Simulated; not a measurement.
**Run report: Pt$_{18}$HSe$_{36}$, single-point calculation (part 2 of 3)**

Continued. System: Pt$_{18}$HSe$_{36}$ (defect cell, 55 atoms in the cell). Method: DFT PBE, scalar-relativistic, plane waves, PAW, spin-polarised; cutoff 420 eV, 3×3×1 k-mesh, Gaussian smearing of 0.05 eV, collinear spins. The structure derives from an entry of the Crystallography Open Database.

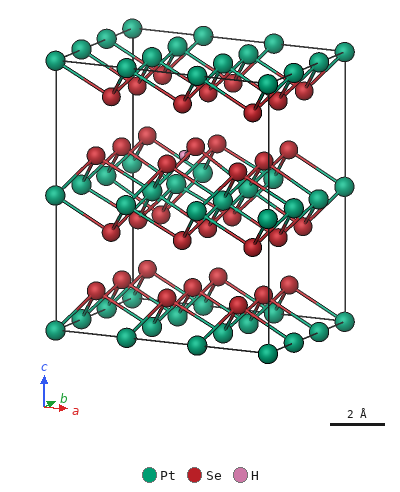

*The input geometry (ball-and-stick view of the cell of the calculation, seen slightly off an axis). An atom can appear more than once, as a periodic image.*

### Output, continued
```
--- Forces (eV/Å), atoms counted from 1 ---
  atom   1  Pt    -0.00197058    -0.00088053     0.00063794
  atom   2  Pt     0.00512912    -0.00259977    -0.00077890
  atom   3  Pt     0.00145051     0.00107870     0.00092156
  atom   4  Pt     0.00187420    -0.00041419    -0.00067844
  atom   5  Pt     0.00519903     0.00330774     0.00106857
  atom   6  Pt    -0.00205345    -0.00221633     0.00096820
  atom   7  Pt     0.00139365    -0.00516223     0.00056646
  atom   8  Pt     0.00476760     0.00073259    -0.00015398
  atom   9  Pt    -0.00845482     0.00370943    -0.00028988
  atom  10  Pt     0.00139963     0.00739778     0.00268402
  atom  11  Pt     0.00062293     0.00267433     0.00099855
  atom  12  Pt     0.01521602    -0.00960960     0.01921480
  atom  13  Pt     0.00099922    -0.00490208     0.00097160
  atom  14  Pt    -0.00309807    -0.00806746     0.00035939
  atom  15  Pt     0.00581718    -0.00371353     0.00138814
  atom  16  Pt     0.00094617    -0.00236336    -0.00017392
  atom  17  Pt    -0.00899117     0.00900838    -0.00041480
  atom  18  Pt    -0.01706080     0.00104367     0.00310838
  atom  19  Se     0.00273329     0.00144388     0.00045624
  atom  20  Se     0.00022973     0.00032320    -0.00250399
  atom  21  Se     0.00223997    -0.00262935    -0.00195346
  atom  22  Se     0.00206455     0.00518751    -0.00598666
  atom  23  Se    -0.00713181     0.00439934    -0.00608184
  atom  24  Se    -0.00187389     0.00201075    -0.00040522
  atom  25  Se    -0.00065205     0.00206091    -0.00862118
  atom  26  Se    -0.00463152     0.00051168    -0.00323534
  atom  27  Se     0.00472698    -0.00231780     0.00186543
  atom  28  Se     0.03189572    -0.01982190     0.01712052
  atom  29  Se     0.00350522    -0.00155031     0.00134744
  atom  30  Se    -0.00130478    -0.00256128     0.00195724
  atom  31  Se     0.00186293    -0.00178725    -0.00490797
  atom  32  Se    -0.00037408    -0.00056988    -0.00193159
  atom  33  Se    -0.00258482    -0.00090607    -0.00983432
  atom  34  Se    -0.00568991     0.00355376    -0.00543579
  atom  35  Se    -0.00047210    -0.00324959     0.00553739
  atom  36  Se     0.00211631     0.00133060    -0.00264050
  atom  37  Se    -0.00254116     0.00154012     0.00534200
  atom  38  Se     0.00472193     0.00034312     0.00263362
  atom  39  Se    -0.00529189    -0.00199376    -0.00094165
  atom  40  Se    -0.00196980    -0.00163268     0.00169630
  atom  41  Se     0.01171362    -0.00549620     0.00651116
  atom  42  Se    -0.00054681     0.00040135    -0.00757321
  atom  43  Se    -0.00026760     0.00141841     0.00048951
  atom  44  Se     0.00192279     0.00310476     0.00309778
  atom  45  Se     0.00063353     0.00277489     0.00264668
  atom  46  Se    -0.00590089     0.00320740    -0.00283467
  atom  47  Se     0.00191723     0.00518449    -0.00902053
  atom  48  Se    -0.00098002     0.00133090    -0.00268564
  atom  49  Se     0.00044581    -0.00105548     0.00008500
  atom  50  Se     0.00167854    -0.00117241     0.00198058
  atom  51  Se     0.00115143     0.00184168     0.00230650
  atom  52  Se    -0.00245015    -0.00384363     0.00468077
  atom  53  Se    -0.00488678    -0.00018770     0.00430013
  atom  54  Se     0.00166886    -0.00523164     0.00197553
  atom  55  H     -0.03087123     0.02501933    -0.01986602
  max |Σ_I F_I| component: 3.21e-5 eV/Å
--- Band table (eV; the first three rows and the last of 10) ---
  k-point 0 ↑: bands = ["-86.1764", "-86.1735", "-86.1734", "-86.1583", "-86.1582", "-86.1581", "-86.1546", "-86.1442", "-86.1442", "-86.1439", ... 332 levels left out ..., "8.0734", "8.1392", "8.1456", "8.1653", "8.1675", "8.1707", "8.5675", "8.6336", "8.6428", "8.6698", "8.7354", "8.7867", "8.8017", "8.8271", "8.8543", "8.8612", "8.8696", "8.8733", "8.9073", "8.9082", "8.9529", "9.0237", "9.1672", "9.1704", "9.1999", "9.2036", "9.2048", "9.2297", "9.2512",
      "9.2909", "9.2966", "9.3028", "9.3105", "9.3351", "9.3813", "9.4049", "9.4095", "9.4982", "9.5363", "9.6528", "9.6572", "9.6838", "9.6851", "9.7049", "9.7154", "9.7305", "9.7700", "9.8090", "9.8562", "9.9345", "9.9430", "9.9501", "9.9627", "9.9933", "10.2304", "10.4672", "10.5681", "10.6096", "10.6365", "10.6670", "10.6831", "10.6955", "10.7052", "10.7384", "10.7415", "10.7577", "10.7651", "10.7816", "10.7902",
      "10.8138", "10.8201", "10.8482", "10.8517", "10.8663", "10.9196", "10.9577", "10.9614", "10.9792", "11.0310", "11.0521", "11.1808", "11.2146", "11.2461", "11.2789", "11.2936", "11.3238", "11.5007", "11.5155", "11.5232", "11.5338", "11.5551", "11.5594", "11.5688", "11.5989", "11.6022", "11.6424", "11.6723", "11.7453", "11.8423", "12.0101", "12.0678", "12.0792", "12.1161", "12.1578", "12.1621", "12.2862", "12.3041", "12.9104", "13.1768",
      "13.2615", "13.2850", "13.6431", "13.8052", "14.0646", "14.1136", "14.1148", "14.1249", "14.1607", "14.1773", "14.2028", "14.2053", "14.2139", "14.2537", "14.2793", "14.3012", "14.3400", "14.3897", "14.3975", "14.4004", "14.4437", "14.5385", "14.6157", "15.1352", "15.3068", "15.3126", "15.3148", "15.3259", "15.3309", "15.3357", "15.3361", "15.3799", "15.4138", "15.5225", "15.5379", "16.4591", "16.9895", "17.0351", "17.1611", "17.3865",
      "17.4523", "17.4733", "17.5153", "17.5240", "17.5889", "17.8532", "18.0352", "18.1064", "18.1098", "18.1458", "18.1740", "18.2041", "18.6112", "18.6819", "18.7108", "18.7770", "18.7974", "18.8441", "19.2303", "19.4869", "19.5710", "19.5896", "19.6131", "19.6437", "19.7108", "19.7983", "19.8023", "20.0438", "20.1304", "20.3087", "20.3782", "20.4596", "20.5144", "20.5513", "20.5541", "20.6286", "20.6384", "20.6534", "20.6899", "20.7174",
      "20.7425", "20.9104", "20.9938", "21.0060", "21.0752", "21.0870", "21.1118", "21.1224", "21.1337", "21.1644", "21.2459"]
  k-point 1 ↑: bands = ["-86.1764", "-86.1735", "-86.1734", "-86.1583", "-86.1582", "-86.1581", "-86.1546", "-86.1442", "-86.1442", "-86.1439", ... 332 levels left out ..., "8.0311", "8.0784", "8.2634", "8.3259", "8.3397", "8.3582", "8.4070", "8.4218", "8.4392", "8.5828", "8.6398", "8.6935", "8.7027", "8.7239", "8.7355", "8.7662", "8.8116", "8.8347", "8.8579", "8.8780", "8.8854", "8.8992", "8.9422", "8.9607", "8.9921", "9.0085", "9.0849", "9.0963", "9.1355",
      "9.1589", "9.1881", "9.2400", "9.2748", "9.3195", "9.3970", "9.5793", "9.6492", "9.7136", "9.7713", "9.7909", "9.8158", "9.8403", "9.8599", "9.8676", "9.8806", "9.8834", "9.8972", "9.9156", "9.9554", "9.9971", "10.0014", "10.0388", "10.0524", "10.0762", "10.0992", "10.1349", "10.1442", "10.1565", "10.1881", "10.2186", "10.2498", "10.2878", "10.3130", "10.3882", "10.4535", "10.5143", "10.5462", "10.5724", "10.6132",
      "10.6670", "10.6935", "10.7165", "10.7298", "10.7816", "10.8085", "10.8863", "11.0034", "11.0337", "11.0723", "11.1049", "11.1208", "11.1617", "11.2799", "11.3679", "11.4033", "11.4546", "11.5430", "11.5512", "11.5922", "11.6177", "11.6469", "11.6800", "11.7244", "11.8043", "11.8719", "11.9216", "11.9534", "11.9969", "12.0203", "12.0291", "12.0672", "12.1318", "12.1686", "12.3448", "12.4356", "12.4875", "12.7141", "12.9696", "13.2353",
      "13.4443", "13.5224", "13.5809", "13.7654", "13.8183", "13.8456", "13.9057", "13.9304", "13.9692", "14.0443", "14.1529", "14.1980", "14.2473", "14.2747", "14.3691", "14.5276", "14.5473", "14.5857", "14.6630", "14.7059", "14.7229", "14.7796", "14.8083", "14.8266", "14.8717", "14.9014", "14.9263", "14.9691", "14.9884", "15.0197", "15.0460", "15.1471", "15.2915", "15.3086", "15.5458", "16.6941", "17.2786", "17.4042", "17.7100", "17.7690",
      "17.8343", "17.9024", "17.9700", "18.0000", "18.0590", "18.1297", "18.1738", "18.2046", "18.2279", "18.2531", "18.2758", "18.3847", "18.4752", "18.7540", "18.8074", "18.9009", "18.9795", "19.1415", "19.1886", "19.2660", "19.3048", "19.4091", "19.5051", "19.6197", "19.6676", "19.7753", "19.8470", "19.9420", "19.9717", "20.1014", "20.1762", "20.2677", "20.2924", "20.3601", "20.4133", "20.4565", "20.5973", "20.6241", "20.6644", "20.7457",
      "20.7763", "20.8576", "20.9861", "21.0240", "21.0754", "21.1235", "21.1538", "21.1959", "21.2187", "21.2390", "21.3032"]
  k-point 2 ↑: bands = ["-86.1764", "-86.1735", "-86.1734", "-86.1583", "-86.1582", "-86.1581", "-86.1546", "-86.1442", "-86.1442", "-86.1439", ... 332 levels left out ..., "8.0308", "8.0785", "8.2634", "8.3257", "8.3396", "8.3580", "8.4070", "8.4221", "8.4393", "8.5829", "8.6395", "8.6931", "8.7026", "8.7239", "8.7355", "8.7662", "8.8114", "8.8348", "8.8576", "8.8780", "8.8857", "8.8992", "8.9422", "8.9606", "8.9919", "9.0085", "9.0848", "9.0962", "9.1356",
      "9.1589", "9.1881", "9.2402", "9.2744", "9.3193", "9.3972", "9.5795", "9.6494", "9.7136", "9.7712", "9.7908", "9.8160", "9.8404", "9.8599", "9.8675", "9.8806", "9.8834", "9.8973", "9.9155", "9.9554", "9.9970", "10.0015", "10.0389", "10.0524", "10.0762", "10.0992", "10.1350", "10.1443", "10.1565", "10.1880", "10.2185", "10.2500", "10.2878", "10.3133", "10.3883", "10.4534", "10.5143", "10.5463", "10.5725", "10.6134",
      "10.6671", "10.6935", "10.7168", "10.7296", "10.7817", "10.8084", "10.8866", "11.0031", "11.0336", "11.0724", "11.1047", "11.1209", "11.1617", "11.2799", "11.3680", "11.4033", "11.4548", "11.5430", "11.5512", "11.5922", "11.6177", "11.6468", "11.6799", "11.7244", "11.8043", "11.8720", "11.9219", "11.9534", "11.9969", "12.0204", "12.0288", "12.0669", "12.1317", "12.1683", "12.3448", "12.4356", "12.4875", "12.7142", "12.9696", "13.2353",
      "13.4441", "13.5225", "13.5807", "13.7653", "13.8184", "13.8459", "13.9055", "13.9305", "13.9689", "14.0444", "14.1529", "14.1982", "14.2470", "14.2747", "14.3690", "14.5276", "14.5472", "14.5858", "14.6631", "14.7061", "14.7230", "14.7799", "14.8084", "14.8264", "14.8716", "14.9013", "14.9263", "14.9691", "14.9882", "15.0197", "15.0461", "15.1471", "15.2916", "15.3085", "15.5459", "16.6955", "17.2787", "17.4042", "17.7096", "17.7692",
      "17.8338", "17.9026", "17.9700", "18.0003", "18.0590", "18.1299", "18.1741", "18.2041", "18.2278", "18.2532", "18.2757", "18.3846", "18.4754", "18.7537", "18.8068", "18.9014", "18.9795", "19.1427", "19.1882", "19.2661", "19.3048", "19.4085", "19.5055", "19.6193", "19.6672", "19.7739", "19.8471", "19.9416", "19.9720", "20.1022", "20.1751", "20.2675", "20.2924", "20.3600", "20.4134", "20.4566", "20.5973", "20.6238", "20.6638", "20.7458",
      "20.7762", "20.8578", "20.9857", "21.0242", "21.0752", "21.1235", "21.1537", "21.1960", "21.2190", "21.2390", "21.3033"]
  k-point 4 ↓: bands = ["-86.1764", "-86.1735", "-86.1734", "-86.1583", "-86.1582", "-86.1581", "-86.1546", "-86.1442", "-86.1442", "-86.1439", ... 332 levels left out ..., "8.0145", "8.0640", "8.2988", "8.3123", "8.3356", "8.3551", "8.4131", "8.4313", "8.4558", "8.5556", "8.6318", "8.6733", "8.6821", "8.7221", "8.7343", "8.7717", "8.7852", "8.8200", "8.8203", "8.8416", "8.8757", "8.8843", "8.9182", "8.9470", "8.9639", "9.0389", "9.0490", "9.0858", "9.1518",
      "9.1532", "9.1830", "9.2167", "9.2949", "9.3513", "9.4670", "9.5832", "9.6554", "9.7276", "9.7703", "9.7743", "9.8206", "9.8279", "9.8528", "9.8592", "9.8862", "9.9046", "9.9338", "9.9450", "9.9506", "9.9820", "9.9836", "10.0269", "10.0495", "10.0906", "10.1062", "10.1293", "10.1499", "10.1825", "10.1916", "10.2196", "10.2407", "10.3060", "10.3073", "10.4136", "10.4933", "10.5238", "10.5646", "10.5777", "10.6332",
      "10.6950", "10.7080", "10.7372", "10.7442", "10.7766", "10.7861", "10.8988", "11.0035", "11.0390", "11.0631", "11.0846", "11.0993", "11.1408", "11.1912", "11.3337", "11.3738", "11.5175", "11.5532", "11.5556", "11.5943", "11.6241", "11.6594", "11.7007", "11.7103", "11.8025", "11.9048", "11.9561", "11.9576", "11.9939", "12.0015", "12.0274", "12.0526", "12.1001", "12.1412", "12.3030", "12.4045", "12.4968", "12.7008", "13.0380", "13.3220",
      "13.4114", "13.4581", "13.5825", "13.6019", "13.8596", "13.8764", "13.8934", "13.9330", "13.9810", "14.0509", "14.0816", "14.1824", "14.2714", "14.2721", "14.4682", "14.5109", "14.6041", "14.6189", "14.6723", "14.6959", "14.7339", "14.7738", "14.8246", "14.8316", "14.8839", "14.8916", "14.9325", "14.9408", "14.9843", "15.0235", "15.0773", "15.1405", "15.2706", "15.3061", "15.5855", "16.6957", "17.2876", "17.4263", "17.6842", "17.7205",
      "17.8279", "17.9221", "17.9788", "18.0259", "18.0383", "18.1119", "18.1746", "18.1811", "18.2225", "18.2370", "18.2970", "18.3443", "18.4927", "18.6805", "18.8843", "18.8918", "19.0097", "19.0373", "19.2070", "19.2732", "19.3256", "19.3966", "19.4447", "19.6415", "19.7114", "19.7434", "19.8276", "19.8887", "19.9268", "20.0835", "20.2208", "20.2297", "20.2741", "20.3843", "20.4316", "20.5101", "20.5672", "20.6317", "20.7271", "20.7321",
      "20.8173", "20.8542", "20.9688", "21.0587", "21.0642", "21.1379", "21.1456", "21.1702", "21.1882", "21.2707", "21.2717"]
--- Löwdin populations: 55 sites ---
  site symbol       q [e]    m [muB]
     0     Pt     17.5015    -0.0000
     1     Pt     17.4904    -0.0000
     2     Pt     17.4873    -0.0000
     3     Pt     17.4915    -0.0000
     4     Pt     17.4896    -0.0000
     5     Pt     17.4827     0.0000
     6     Pt     17.4896    -0.0000
     7     Pt     17.4827    -0.0000
     8     Pt     17.4918    -0.0000
     9     Pt     17.4880    -0.0000
    10     Pt     17.4853    -0.0000
    11     Pt     17.5330     0.0000
    12     Pt     17.4873    -0.0000
    13     Pt     17.4916    -0.0000
    14     Pt     17.5116    -0.0000
    15     Pt     17.4870    -0.0000
    16     Pt     17.4918    -0.0000
    17     Pt     17.4880    -0.0000
    18     Se     16.1382    -0.0000
    19     Se     16.1524    -0.0000
    20     Se     16.1483    -0.0000
    21     Se     16.1536    -0.0000
    22     Se     16.1329     0.0000
    23     Se     16.1612    -0.0000
    24     Se     16.1536    -0.0000
    25     Se     16.1528     0.0000
    26     Se     16.1479    -0.0000
    27     Se     16.0503    -0.0000
    28     Se     16.1483    -0.0000
    29     Se     16.1535    -0.0000
    30     Se     16.1645    -0.0000
    31     Se     16.1599     0.0000
    32     Se     16.1536    -0.0000
    33     Se     16.1529     0.0000
    34     Se     16.1382    -0.0000
    35     Se     16.1523    -0.0000
    36     Se     16.1399     0.0000
    37     Se     16.1640     0.0000
    38     Se     16.1736     0.0000
    39     Se     16.1738     0.0000
    40     Se     16.1964    -0.0000
    41     Se     16.1536    -0.0000
    42     Se     16.1468     0.0000
    43     Se     16.1509    -0.0000
    44     Se     16.1593    -0.0000
    45     Se     16.1131     0.0000
    46     Se     16.1735     0.0000
    47     Se     16.1737     0.0000
    48     Se     16.1475     0.0000
    49     Se     16.1635    -0.0000
    50     Se     16.1468     0.0000
    51     Se     16.1508    -0.0000
    52     Se     16.1400     0.0000
    53     Se     16.1640     0.0000
    54      H      1.0342    -0.0000
  spilling = 0.004051 (of n_electrons = 901.000000)
--- Bader charges: 55 sites ---
  site symbol  charge [e]  shift [e]    m [muB]
     0     Pt      0.0674     0.0053     0.0000
     1     Pt      0.0780     0.0054     0.0000
     2     Pt      0.0800     0.0055     0.0000
     3     Pt      0.0806     0.0053     0.0000
     4     Pt      0.0822     0.0054     0.0000
     5     Pt      0.0870     0.0056     0.0000
     6     Pt      0.0822     0.0054     0.0000
     7     Pt      0.0869     0.0056     0.0000
     8     Pt      0.0816     0.0052     0.0000
     9     Pt      0.0812     0.0054     0.0000
    10     Pt      0.0841     0.0054     0.0000
    11     Pt      0.0374     0.0070     0.0000
    12     Pt      0.0799     0.0055     0.0000
    13     Pt      0.0805     0.0053     0.0000
    14     Pt      0.0577     0.0053     0.0000
    15     Pt      0.0822     0.0055     0.0000
    16     Pt      0.0816     0.0052     0.0000
    17     Pt      0.0812     0.0054     0.0000
    18     Se     -0.0267     0.0028     0.0000
    19     Se     -0.0394     0.0027     0.0000
    20     Se     -0.0361     0.0027     0.0000
    21     Se     -0.0382     0.0030     0.0000
    22     Se     -0.0223     0.0024     0.0000
    23     Se     -0.0433     0.0027     0.0000
    24     Se     -0.0417     0.0027     0.0000
    25     Se     -0.0365     0.0028     0.0000
    26     Se     -0.0355     0.0026     0.0000
    27     Se      0.0113     0.0032     0.0000
    28     Se     -0.0361     0.0027     0.0000
    29     Se     -0.0381     0.0030     0.0000
    30     Se     -0.0465     0.0026     0.0000
    31     Se     -0.0443     0.0027     0.0000
    32     Se     -0.0417     0.0027     0.0000
    33     Se     -0.0365     0.0028     0.0000
    34     Se     -0.0266     0.0029     0.0000
    35     Se     -0.0394     0.0027     0.0000
    36     Se     -0.0302     0.0028     0.0000
    37     Se     -0.0486     0.0027     0.0000
    38     Se     -0.0587     0.0027     0.0000
    39     Se     -0.0556     0.0026     0.0000
    40     Se     -0.0835     0.0021     0.0000
    41     Se     -0.0400     0.0026     0.0000
    42     Se     -0.0362     0.0027     0.0000
    43     Se     -0.0368     0.0028     0.0000
    44     Se     -0.0445     0.0026     0.0000
    45     Se     -0.0044     0.0025     0.0000
    46     Se     -0.0585     0.0027     0.0000
    47     Se     -0.0555     0.0026     0.0000
    48     Se     -0.0344     0.0027     0.0000
    49     Se     -0.0441     0.0026     0.0000
    50     Se     -0.0362     0.0027     0.0000
    51     Se     -0.0367     0.0028     0.0000
    52     Se     -0.0302     0.0028     0.0000
    53     Se     -0.0487     0.0027     0.0000
    54      H      0.0086     0.0011     0.0000
  estimated error of the sums over rays = 6.4e-4 e
```

Timing: a run of the calculation behind this (55 atoms in its input) took 15 min (wall time) on 8 threads of Arm Neoverse N1, with a peak memory of 9.1 GiB. Launch command: `dft run input.yaml --threads 8 --pin off --max-ram 16384MiB --backend cpu --events-out ev --progress --plain --runs-dir out`. The host was shared, and the program was a development build.
